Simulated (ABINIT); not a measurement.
Effective mass calculation of Ga2AsP (part 3 of 3)

The same run, continued: Ga2AsP (R3m, 4 atoms in the cell); Kohn-Sham DFT of a periodic cell, PBEsol, JTH PAW PBE v2.0 sp, no spin polarisation (ABINIT 10.8.3); cutoff 544.23 eV, 6×6×6 k-mesh, fixed occupations. The structure derives from a Materials Project entry. The geometry was changed: volume scaled by 1.08.

Geometry of the input (Å; fractional positions):
```
2.0162  1.1640  6.5840
-2.0162  1.1640  6.5840
0.0000  -2.3281  6.5840
As 0.8751  0.8751  0.8751
Ga 0.4975  0.4975  0.4975
Ga 0.0024  0.0024  0.0024
P  0.3750  0.3750  0.3750
```

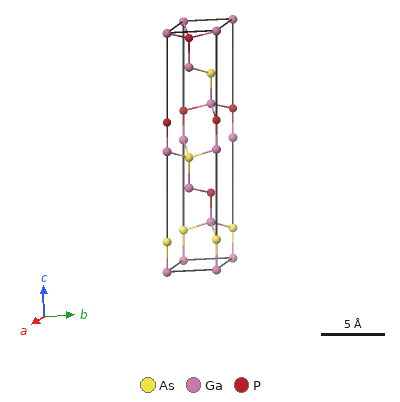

The structure (ball-and-stick view of the cell 3 times as large as that of the calculation, set on its symmetry axes, seen slightly off an axis). An atom can appear more than once, as a periodic image.

## What the program printed, continued
```
 K-point ( 0.000, 0.000, 0.000) | band =    17
 Transport equivalent effective mass tensor:
             -0.0264713620              0.0000000000              0.0000000007
              0.0000000000             -0.0264383731              0.0000739260
              0.0000000007              0.0000739260             -1.0205409191
 Transport equivalent effective mass tensor eigenvalues:
             -1.0205409246             -0.0264713620             -0.0264383676
 Angular average effective mass 1/(<1/m>)=  -0.0369969676
 Angular average effective mass for Frohlich model (<m**0.5>)**2=  -0.0508781385
 Effective masses along directions: (cart. coord. / red. coord. -> eff. mass)
    1:   1.000000  0.000000  0.000000 /   0.707107 -0.707107  0.000000 ->  -0.0249948734
    2:   0.000000  1.000000  0.000000 /   0.408248  0.408248 -0.816497 ->  -0.0249948734
    3:   0.000000  0.000000  1.000000 /   0.577350  0.577350  0.577350 ->  -0.9761390348
    4:   0.707107  0.707107  0.000000 /   0.788675 -0.211325 -0.577350 ->  -0.0249948734
    5:   0.577350  0.577350  0.577350 /   0.807243  0.473875  0.351854 ->  -0.0378771872

 K-point ( 0.000, 0.000, 0.000) | band =    18
 Transport equivalent effective mass tensor:
             -2.0221657249             -0.0000000005              0.0000000031
             -0.0000000005             -2.0220868571             -0.0002265278
              0.0000000031             -0.0002265278             -7.6410302619
 Transport equivalent effective mass tensor eigenvalues:
             -7.6410302711             -2.0221657249             -2.0220868479
 Angular average effective mass 1/(<1/m>)=  -0.6361024352
 Angular average effective mass for Frohlich model (<m**0.5>)**2=  -0.7259274861
 Effective masses along directions: (cart. coord. / red. coord. -> eff. mass)
    1:   1.000000  0.000000  0.000000 /   0.707107 -0.707107  0.000000 ->  -0.5349522569
    2:   0.000000  1.000000  0.000000 /   0.408248  0.408248 -0.816497 ->  -0.5349522560
    3:   0.000000  0.000000  1.000000 /   0.577350  0.577350  0.577350 ->  -0.9761390350
    4:   0.707107  0.707107  0.000000 /   0.788675 -0.211325 -0.577350 ->  -0.5349522554
    5:   0.577350  0.577350  0.577350 /   0.807243  0.473875  0.351854 ->  -0.4545040328

 Angular average effective mass for Frohlich model, averaged over degenerate bands.
 Value of     (<<m**0.5>>)**2 =     2.902923E-01
 Absolute Value of <<m**0.5>> =     5.387878E-01

 K-point ( 0.000, 0.000, 0.000) | band =    19
 Effective mass tensor:
              0.0276993006             -0.0000000000             -0.0000000000
             -0.0000000000              0.0276993006             -0.0000000000
             -0.0000000000             -0.0000000000              0.0326951531
 Effective mass tensor eigenvalues:
              0.0276993006              0.0276993006              0.0326951531
 Angular average effective mass 1/(<1/m>)=   0.0291858427
 Angular average effective mass for Frohlich model (<m**0.5>)**2=   0.0292377840
 Effective masses along directions: (cart. coord. / red. coord. -> eff. mass)
    1:   1.000000  0.000000  0.000000 /   0.707107 -0.707107  0.000000 ->   0.0276993006
    2:   0.000000  1.000000  0.000000 /   0.408248  0.408248 -0.816497 ->   0.0276993006
    3:   0.000000  0.000000  1.000000 /   0.577350  0.577350  0.577350 ->   0.0326951531
    4:   0.707107  0.707107  0.000000 /   0.788675 -0.211325 -0.577350 ->   0.0276993006
    5:   0.577350  0.577350  0.577350 /   0.807243  0.473875  0.351854 ->   0.0291858427

 END OF EFFECTIVE MASSES SECTION

================================================================================

 ---- first-order wavefunction calculations are completed ----

 respfn : d/dk was computed, but no 2DTE, so no DDB output.

== END DATASET(S) ==============================================================
================================================================================

 -outvars: echo values of variables after computation  --------
            acell      1.0000000000E+00  1.0000000000E+00  1.0000000000E+00 Bohr
           etotal1    -1.7125807978E+02
           etotal3    -1.1970310416E+02
            fcart1    -4.2473330906E-20 -3.3471472320E-20 -5.8126254558E-04
                      -2.9990024330E-20 -3.0280838055E-21  7.5800496990E-05
                      -2.1501003207E-20  2.2697778834E-20 -3.6297658128E-05
                       9.3964358444E-20  1.3801777291E-20  5.4175970672E-04
            rprim      3.8100165339E+00  2.1997140714E+00  1.2441996763E+01
                      -3.8100165339E+00  2.1997140714E+00  1.2441996763E+01
                       0.0000000000E+00 -4.3994281430E+00  1.2441996763E+01
           strten1     1.7336836365E-04  1.7336836363E-04  1.7658612448E-04
                       4.2529704591E-14  0.0000000000E+00  0.0000000000E+00
           xangst     -1.8459807619E-17 -9.2613175891E-11  1.7284369600E+01
                      -3.8813228910E-17 -5.2653962338E-11  9.8268285312E+00
                       7.6929800845E-20 -2.5869313677E-13  4.8279968624E-02
                       4.6345979999E-17 -3.9686231729E-11  7.4066330876E+00
             xred      8.7506653000E-01  8.7506653000E-01  8.7506653000E-01
                       4.9750896000E-01  4.9750896000E-01  4.9750896000E-01
                       2.4443000000E-03  2.4443000000E-03  2.4443000000E-03
                       3.7498022000E-01  3.7498022000E-01  3.7498022000E-01
 Calculation completed.
```

Launch command: `abinit run.abi > log 2>&1`.
